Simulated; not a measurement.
## Electronic structure of InTe in real space

Input file:

```
crystal:
  lattice:
    - [3.61, 0.0, 0.0]
    - [0.0, 3.61, 0.0]
    - [0.0, 0.0, 3.61]
  atoms:
    - { symbol: In, position: [0.0, 0.0, 0.0] }
    - { symbol: Te, position: [0.5, 0.5, 0.5] }
hamiltonian:
  xc: pbe
  pseudopotentials: { kind: paw }
basis:
  ecutwfc: 420
kpoints:
  mp_grid: { grid: [6, 6, 6] }
scf:
  occupations: { method: fermi_dirac, width: 0.03 }
  lower_state_search: "off"
output:
  forces: true
  stress: true
  write_density: true
  write_potential: true
  elf: true
  volumetric_format: npy
```

Run with:

```sh
dft run input.yaml --threads 2 --pin off --max-ram 5120MiB --backend cpu --events-out ev --progress --plain --runs-dir out
```

Below, planes, directions and counts refer to the conventional cell (a = 3.61 Å, b = 3.61 Å, c = 3.61 Å, α = 90.00°, β = 90.00°, γ = 90.00°).

Space group Pm-3m; computed pressure about 13 GPa in this cell; computed without spin polarisation.

These are results of DFT, PBE, PAW, plane waves, scalar-relativistic, not measurements.

Core electrons are frozen (PAW), and the valence fields are smoothed inside the atomic spheres.

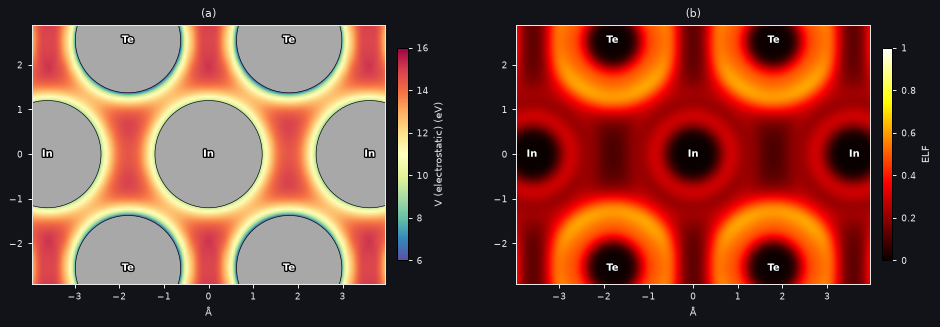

Figure 1. (a) electrostatic potential energy of an electron; (b) ELF on the (011̄) plane of the conventional cell. Grey discs cover the atomic cores in the potential map.

Read the bonding off the picture.

- Atoms in the plane: In and Te.
- In–Te (3.13 Å): the ELF peaks at about 0.60 in the valence shell of Te, 1.3 Å from its nucleus, and drops to about 0.20 between the two atoms.
- Outside the cores the potential energy rises away from the atoms and is highest about 1.9 Å from the nearest atoms; its zero is arbitrary.

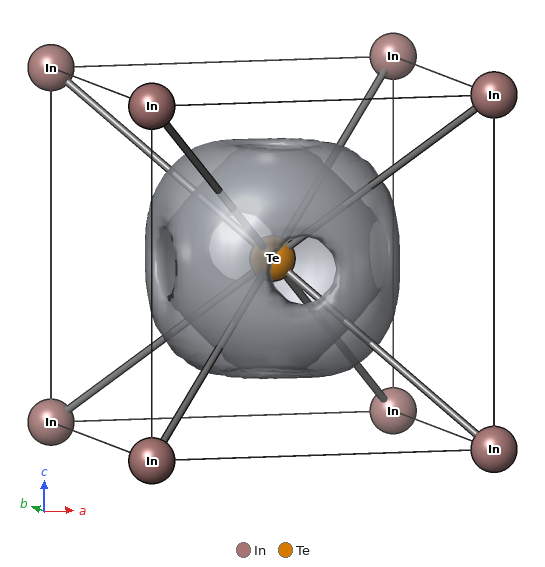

Figure 2. Isosurface of the ELF at 0.55 (grey), seen slightly off an axis. Only the valence region is drawn (cores and ρ < 0.01 e/Å³ removed). Sticks mark near contacts.

What do the ELF domains correspond to?

The surface consists of one region wrapped around Te (its valence shell), counted in one cell of 2 atoms. Regions shared between cells count once.

Does the calculation give a band gap?

It has no gap at the Fermi level at this level of theory.

The run behind this (2 atoms in its input) took 1 s of wall time on 2 threads of AMD EPYC 7R43 (Zen 3), with a peak memory of 0.37 GiB. The host was shared with other jobs. The program was a development build.
